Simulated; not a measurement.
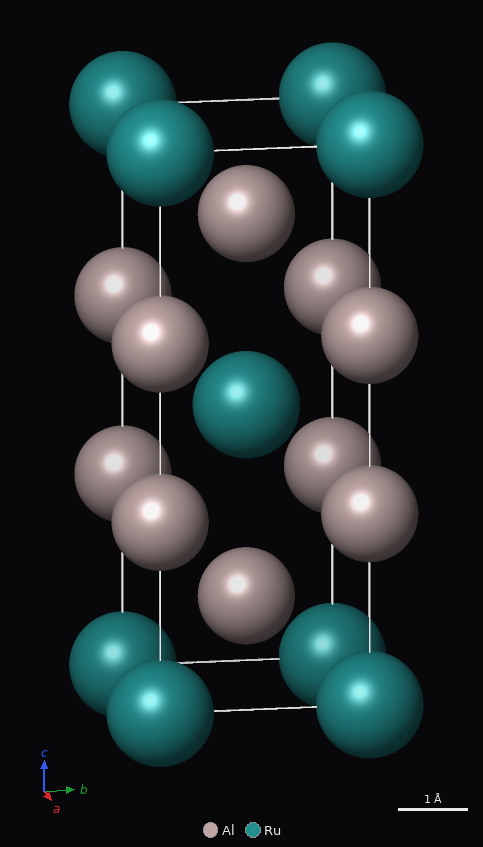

Structure drawing (spheres-only), viewed slightly off an axis. The lines enclose the conventional unit cell; boundary atoms appear with their images.

> Which compound is drawn?

Al2Ru. The cell holds 4 Al, 2 Ru, counting shared atoms by their share.

> State the lattice type.

Body-centred tetragonal.

> Name the space group.

I4/mmm (No. 139), with Al on 4e and Ru on 2a.

The model was built from a structure listed in the Materials Project. Earlier steps of the study, as a rule a relaxation of our own, may have changed the cell and positions, so they can lie some per cent off the listed ones. It was the input of a calculation with the program.

Run time: the r2SCAN single point behind this (12 atoms in its input) needed 2.1 min on 2 threads of virtual AMD Turin (Zen 5), with a peak memory of 2.3 GiB. The host was shared, so the time is rough. The program was a development build.
